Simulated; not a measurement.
## Hf3O5 (charge +1): single-point calculation (part 2 of 2)

Hf3O5 (defect cell, 24 atoms in the cell, total charge +1); DFT, PBEsol, plane waves, PAW, spin-polarised; cutoff 420 eV, 2×2×2 k-mesh, Gaussian smearing of 2 eV, collinear spins. The structure derives from a Materials Project entry. Some settings of this run were made unusual or wrong on purpose.

Geometry of the input (Å; fractional positions):
```
-4.8301  -4.8301  0.0000
-4.8301  4.8301  0.0000
4.8301  0.0000  -6.4194
Hf 0.2475  0.2838  0.5110
Hf -0.0122  0.0242  -0.0084
Hf 0.7336  0.7401  0.5052
Hf 0.4797  0.4862  -0.0025
Hf 0.0387  0.6227  0.2513
Hf 0.8655  0.3838  0.7528
Hf 0.6694  0.1289  0.2513
Hf 0.3641  0.8823  0.7499
Hf 0.3496  0.8788  0.2513
O  0.8463  0.6865  0.7574
O  0.6152  0.4277  0.2513
O  0.3402  0.1804  0.7452
O  0.4110  0.7606  0.4812
O  0.1811  0.5307  0.0214
O  0.9554  0.2861  0.5187
O  0.6880  0.0187  -0.0160
O  0.0451  0.7294  0.5277
O  0.7687  0.4530  -0.0250
O  0.5438  0.2193  0.4831
O  0.3121  -0.0124  0.0196
O  0.1148  0.3289  0.2513
O  0.8804  0.0685  0.7336
O  0.6768  0.8154  0.2513
O  0.3981  0.5862  0.7690
```

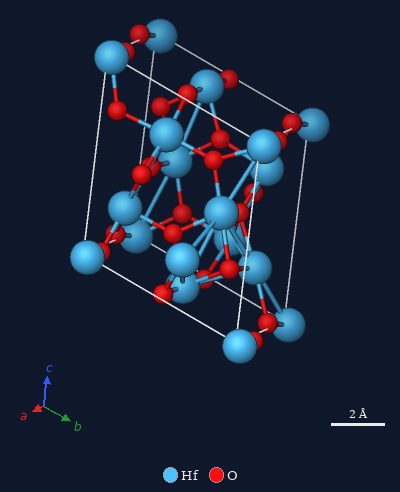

Fig. 1: The structure (ball-and-stick view of the cell of the calculation, seen slightly off an axis). An atom can appear more than once, as a periodic image.

### Output, continued
```
  k-point 0 ↑: bands = ["-46.1732", "-46.1645", "-46.1591", "-46.1039", "-46.0067", "-45.9974", "-45.9769", "-45.9702", "-45.5658", "-15.4386", "-15.4259", "-15.2740", "-15.1944", "-15.1456", "-15.1258", "-15.1098", "-15.1094", "-15.0788", "-15.0318", "-15.0146", "-15.0000", "-14.9653", "-14.9320", "-14.8749", "-14.8429", "-14.8301", "-14.8114", "-14.8105", "-14.7985", "-14.7739", "-14.7550", "-14.7454", "-14.6075", "-14.3330", "-14.2874", "-14.0938", "-3.9583", "-3.2807", "-3.1831", "-2.9367",
      "-2.8191", "-2.7236", "-2.7042", "-2.6200", "-2.6049", "-2.5897", "-2.3296", "-2.2480", "-2.1715", "-2.1626", "-1.9493", "3.9096", "3.9144", "3.9212", "3.9310", "3.9381", "3.9518", "3.9528", "3.9562", "3.9604", "3.9636", "3.9646", "3.9675", "3.9679", "3.9765", "3.9786", "3.9826", "3.9830", "3.9948", "3.9981", "4.0003", "4.0008", "4.0178", "4.0197", "4.0313", "4.0326", "4.0353", "4.0449", "4.0459", "4.1171",
      "4.1226", "4.1234", "4.1275", "4.1305", "4.1320", "4.1349", "4.1366", "4.1377", "4.1402", "4.1404", "4.1415", "4.1431", "4.1434", "4.1496", "4.1512", "4.1563", "4.1570", "4.1578", "4.1615", "4.1636", "4.1639", "4.1731", "4.1759", "4.1780", "4.1815", "4.1907", "4.2162", "4.4697", "4.4717", "4.5065", "4.5087", "4.5212", "4.5240", "4.5307", "8.2273", "8.8140", "8.8774", "9.0753", "9.1805", "9.3208",
      "9.3277", "9.4714", "9.6585", "9.6982", "9.7385", "9.7628", "9.9076", "9.9216", "10.4091", "10.5204", "10.5914", "10.7078", "10.7686", "10.9218", "11.0096", "11.2070", "11.3698", "11.4002", "11.5388", "11.5789", "11.7756", "11.8093", "11.8704", "11.8876", "11.9965", "12.0192", "12.0565", "12.2281", "12.2891", "12.2963", "12.4391", "12.4805", "12.6160", "12.6410", "12.7133", "12.8867", "12.9694", "13.0945", "13.3047", "15.0838",
      "16.2080", "16.8067", "17.3717", "17.9370", "18.4961", "18.6172", "18.7659", "18.9038", "19.0111", "19.1682", "19.2594", "19.3116", "19.3869", "19.4213", "19.4775", "19.5421", "19.6085", "19.6397", "19.6812", "19.7235", "19.7638", "20.2577", "20.3356", "20.5225", "20.7830", "20.8054", "21.1842", "21.3751", "21.7806", "22.0639", "22.1728", "22.4189", "22.6665", "22.7602", "22.9070", "22.9501", "23.1793", "23.1968", "23.5359", "23.7019",
      "23.7800", "23.9194", "23.9252", "24.1984", "24.3372", "24.7449", "24.8205", "24.9430", "25.1764", "25.1841", "25.7794", "25.9816", "26.0553", "26.1453", "26.4313", "26.5926", "26.7833", "27.2038", "27.9004", "27.9496", "28.0447", "28.6587", "28.7762", "28.9971", "29.0523", "29.1547", "29.2937", "29.4031", "29.6292", "29.6747", "29.9517", "30.2283"]
  k-point 1 ↑: bands = ["-46.1727", "-46.1646", "-46.1596", "-46.1039", "-46.0064", "-45.9974", "-45.9774", "-45.9701", "-45.5658", "-15.4166", "-15.4136", "-15.3120", "-15.2206", "-15.1421", "-15.1343", "-15.1172", "-15.0789", "-15.0748", "-15.0432", "-15.0275", "-14.9781", "-14.9595", "-14.9308", "-14.8470", "-14.8427", "-14.8415", "-14.8129", "-14.8018", "-14.7901", "-14.7707", "-14.7635", "-14.7557", "-14.6033", "-14.3353", "-14.3031", "-14.0979", "-3.5146", "-3.4503", "-3.2337", "-3.2121",
      "-2.8371", "-2.8211", "-2.7591", "-2.6158", "-2.5292", "-2.5064", "-2.3463", "-2.2250", "-2.1649", "-2.0811", "-2.0184", "3.9097", "3.9141", "3.9217", "3.9315", "3.9364", "3.9521", "3.9534", "3.9546", "3.9601", "3.9625", "3.9649", "3.9663", "3.9684", "3.9738", "3.9799", "3.9822", "3.9826", "3.9941", "3.9967", "3.9993", "4.0017", "4.0170", "4.0205", "4.0328", "4.0333", "4.0354", "4.0445", "4.0448", "4.1191",
      "4.1216", "4.1242", "4.1291", "4.1327", "4.1337", "4.1338", "4.1350", "4.1385", "4.1386", "4.1408", "4.1412", "4.1439", "4.1450", "4.1477", "4.1500", "4.1577", "4.1578", "4.1601", "4.1618", "4.1619", "4.1692", "4.1748", "4.1756", "4.1795", "4.1885", "4.1886", "4.1963", "4.4659", "4.4677", "4.5045", "4.5072", "4.5208", "4.5235", "4.5290", "8.5679", "8.6644", "9.0023", "9.1246", "9.2607", "9.3903",
      "9.4490", "9.6050", "9.6670", "9.6950", "9.9583", "10.0136", "10.0664", "10.0759", "10.1978", "10.3171", "10.4360", "10.5438", "10.6268", "10.7439", "10.8140", "11.0109", "11.1084", "11.1924", "11.2931", "11.3138", "11.7511", "11.7609", "11.8777", "11.9410", "11.9472", "12.0757", "12.1787", "12.2698", "12.3542", "12.4476", "12.5731", "12.6157", "12.6327", "12.7121", "12.7585", "12.8281", "12.9159", "13.0065", "13.2488", "15.2172",
      "16.3828", "16.8717", "17.6824", "18.0593", "18.1021", "18.1898", "18.6243", "18.8131", "18.9658", "19.0337", "19.1229", "19.1872", "19.4340", "19.4583", "19.5979", "19.6639", "19.6811", "19.8152", "20.0462", "20.1829", "20.3751", "20.4232", "20.5406", "20.5933", "20.8888", "21.0149", "21.1096", "21.1830", "21.5586", "22.0619", "22.0676", "22.1960", "22.3043", "22.6077", "22.8258", "22.8294", "22.9620", "23.1895", "23.2828", "23.6215",
      "23.6644", "23.7901", "24.1190", "24.1336", "24.5059", "24.8047", "24.8617", "24.9154", "25.5446", "25.8999", "25.9836", "26.1377", "26.3928", "26.5200", "26.5758", "26.5998", "26.8090", "27.0442", "27.1399", "27.4287", "27.4768", "27.9004", "27.9122", "28.4017", "28.5474", "28.6073", "28.9146", "28.9368", "29.1667", "29.2386", "29.3718", "30.1298"]
  k-point 2 ↑: bands = ["-46.1726", "-46.1653", "-46.1588", "-46.1039", "-46.0063", "-45.9981", "-45.9764", "-45.9707", "-45.5658", "-15.4432", "-15.3565", "-15.3250", "-15.2866", "-15.2083", "-15.1576", "-15.1002", "-15.0206", "-15.0137", "-15.0011", "-14.9907", "-14.9364", "-14.9190", "-14.9123", "-14.9078", "-14.8939", "-14.8649", "-14.8211", "-14.8097", "-14.8032", "-14.7616", "-14.7604", "-14.7120", "-14.6829", "-14.3370", "-14.2968", "-14.0932", "-3.5945", "-3.4549", "-3.2496", "-2.9452",
      "-2.8410", "-2.8054", "-2.7218", "-2.6902", "-2.5653", "-2.4943", "-2.4117", "-2.3313", "-2.2347", "-2.0418", "-1.9567", "3.9097", "3.9142", "3.9215", "3.9312", "3.9377", "3.9518", "3.9530", "3.9560", "3.9601", "3.9647", "3.9665", "3.9673", "3.9701", "3.9751", "3.9784", "3.9834", "3.9838", "3.9969", "3.9982", "4.0021", "4.0037", "4.0172", "4.0199", "4.0322", "4.0334", "4.0355", "4.0435", "4.0465", "4.1169",
      "4.1188", "4.1231", "4.1274", "4.1292", "4.1309", "4.1333", "4.1350", "4.1364", "4.1377", "4.1394", "4.1407", "4.1435", "4.1442", "4.1459", "4.1499", "4.1538", "4.1549", "4.1576", "4.1602", "4.1638", "4.1679", "4.1701", "4.1738", "4.1767", "4.1791", "4.1874", "4.1891", "4.4673", "4.4703", "4.5054", "4.5085", "4.5209", "4.5239", "4.5301", "8.5834", "8.7021", "9.1224", "9.2158", "9.3870", "9.5259",
      "9.6204", "9.6661", "9.7467", "9.8626", "9.8787", "10.0090", "10.0486", "10.0999", "10.1859", "10.2613", "10.4249", "10.5183", "10.5880", "10.8079", "10.8624", "11.0883", "11.2248", "11.3067", "11.3353", "11.4234", "11.4789", "11.6519", "11.7834", "11.7903", "11.8198", "11.9933", "12.0267", "12.0859", "12.2334", "12.3090", "12.4077", "12.4838", "12.5809", "12.6114", "12.7523", "12.8092", "12.9576", "13.1047", "13.1345", "15.4386",
      "16.0526", "16.7946", "17.7342", "17.8291", "18.3022", "18.4419", "18.7369", "18.8905", "18.9862", "19.0491", "19.1749", "19.3771", "19.4498", "19.4698", "19.5952", "19.6892", "19.8130", "19.8665", "20.0081", "20.1311", "20.2100", "20.3870", "20.5380", "20.7413", "20.8433", "20.9213", "21.0466", "21.1576", "21.4913", "21.5978", "22.1486", "22.2316", "22.4527", "22.7249", "22.8016", "23.2489", "23.2966", "23.4052", "23.5096", "23.7671",
      "23.8877", "23.9228", "24.0741", "24.2564", "24.6503", "24.8305", "24.9842", "25.1446", "25.3001", "25.4374", "25.6509", "25.7389", "25.9772", "26.0749", "26.2680", "26.4460", "26.6069", "27.1632", "27.4514", "27.6556", "27.8899", "27.9283", "28.1146", "28.4185", "28.5074", "28.6461", "28.8615", "28.9511", "29.4295", "29.5892", "29.7435", "30.1345"]
  k-point 7 ↓: bands = ["-46.1727", "-46.1645", "-46.1595", "-46.1038", "-46.0071", "-45.9975", "-45.9770", "-45.9701", "-45.5658", "-15.4407", "-15.3747", "-15.3124", "-15.2079", "-15.1707", "-15.1278", "-15.1037", "-15.0887", "-15.0462", "-15.0122", "-15.0058", "-14.9574", "-14.9216", "-14.9213", "-14.9043", "-14.8941", "-14.8441", "-14.8291", "-14.8175", "-14.8108", "-14.7798", "-14.7725", "-14.7420", "-14.6199", "-14.3481", "-14.2693", "-14.0967", "-3.3469", "-3.1449", "-3.1341", "-3.0265",
      "-3.0201", "-2.9655", "-2.9170", "-2.7050", "-2.6986", "-2.5263", "-2.4360", "-2.3319", "-2.2591", "-2.0328", "-1.8694", "3.9097", "3.9134", "3.9219", "3.9314", "3.9374", "3.9513", "3.9534", "3.9540", "3.9593", "3.9659", "3.9668", "3.9671", "3.9695", "3.9753", "3.9790", "3.9826", "3.9852", "3.9966", "3.9999", "4.0009", "4.0058", "4.0174", "4.0200", "4.0324", "4.0345", "4.0380", "4.0445", "4.0447", "4.1150",
      "4.1182", "4.1215", "4.1262", "4.1277", "4.1287", "4.1308", "4.1322", "4.1348", "4.1368", "4.1408", "4.1413", "4.1426", "4.1430", "4.1440", "4.1478", "4.1493", "4.1494", "4.1523", "4.1546", "4.1564", "4.1616", "4.1618", "4.1684", "4.1744", "4.1782", "4.1908", "4.1975", "4.4656", "4.4676", "4.5043", "4.5083", "4.5217", "4.5237", "4.5287", "8.9926", "9.2536", "9.4016", "9.4250", "9.5435", "9.5771",
      "9.7277", "9.7477", "9.8325", "10.0661", "10.1114", "10.2204", "10.2244", "10.2586", "10.2693", "10.3415", "10.3846", "10.5124", "10.6300", "10.7156", "10.7496", "10.7652", "10.7898", "10.9281", "11.0622", "11.1224", "11.2315", "11.2795", "11.4854", "11.5190", "11.7180", "11.7489", "11.9434", "11.9706", "11.9926", "12.0308", "12.1629", "12.3379", "12.5240", "12.7892", "12.8820", "12.9310", "13.0859", "13.0866", "13.2041", "15.6910",
      "16.1684", "16.7716", "17.8597", "18.0974", "18.3376", "18.3850", "18.5261", "18.6206", "18.8612", "19.1031", "19.1543", "19.4122", "19.4334", "19.5388", "19.8407", "19.8699", "19.9091", "20.0878", "20.1300", "20.2484", "20.4678", "20.4919", "20.7143", "20.8210", "20.8576", "20.9096", "21.0197", "21.5197", "21.6554", "21.7919", "22.1533", "22.2177", "22.2807", "22.6258", "22.8787", "22.9348", "22.9975", "23.2698", "23.6591", "23.6709",
      "23.8563", "23.8636", "24.0512", "24.1242", "24.3725", "24.7147", "24.9092", "24.9818", "25.0764", "25.2998", "25.3797", "25.5178", "25.8551", "26.1401", "26.7205", "26.7401", "27.2623", "27.6300", "27.9338", "27.9786", "28.0281", "28.3945", "28.4097", "28.4441", "28.7232", "28.8473", "28.9185", "28.9824", "29.0589", "29.3045", "29.4775", "29.6744"]
```

### Outcome

```tsv
quantity	value
outcome	converged
electrons treated	323
free energy	−148852.0084 eV
Fermi energy	16.431 eV
gap on the k-point mesh	none (metallic)
net moment of the cell	0.00 μB
integrated absolute moment	0.00 μB
largest force (length of the vector)	1.315 eV/Å
wall time	36 s (CPU time 2.3 min)
peak memory	2 GiB
```

### Diagnosis

This input holds a deliberate fault: a smearing of electronvolts (`scf.occupations`). So wide a smearing fills empty bands and washes out gaps and moments. The program still converged; that alone doesn't make its numbers results for the intended system. Warnings of the run: starting moments were lost or changed. The cell is charged and computed with a neutralising background, so its energy and pressure depend on the cell and aren't those of a real crystal.

Hardware used: 4 threads of AMD EPYC 7R43 (Zen 3). The host was shared with other jobs. The program was a development build.
